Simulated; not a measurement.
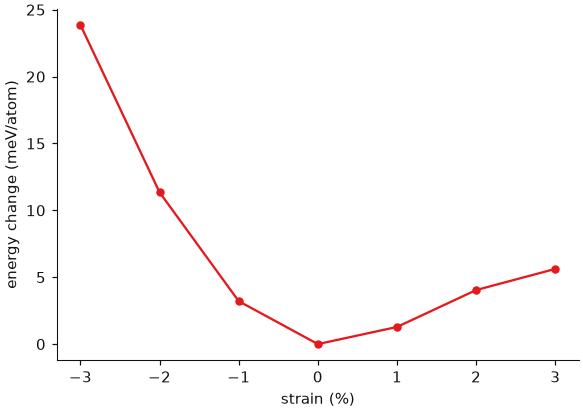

The figure shows the energy change against strain.

Computed with an electronic-structure code: energy, stress and cell of a relaxed crystal along a series of strains, atoms and what the cell freedom names relaxed within the symmetry; stress is positive in compression; plane waves with PAW datasets, Γ-centred k mesh; energies extrapolated to zero smearing. Level: PBEsol, no spin polarisation.

### For which of these solids was it computed?
A. TiGa₃, I4/mmm (No. 139), 15.2 Å³/atom, strain kind uniaxial c
B. Zn, P6_3/mmc (No. 194), 14.2 Å³/atom, strain kind biaxial ab
C. Hf₂Ni, I4/mcm (No. 140), 17.3 Å³/atom, strain kind clamped c

B, Zn: energy change from 0.00 meV/atom to 23.87 meV/atom. The others give: Hf₂Ni, energy change from 0.00 meV/atom to 40.97 meV/atom; TiGa₃, energy change from 0.00 meV/atom to 8.61 meV/atom.

For Hf₂Ni, limits of the calculation: no spin polarisation, a magnetic state may lie lower.

For Zn, limits of the calculation: given cell holds a small stress on this mesh; stress is not monotonic along the series.

Time and hardware: 21 timed runs behind this (inputs of 2 to 12 atoms) needed 10 s to 3.5 min of wall time each (median 46 s), on one thread of various AMD EPYC, Arm Neoverse and Intel Xeon processors. The hosts were shared with other jobs. The program was a development build.
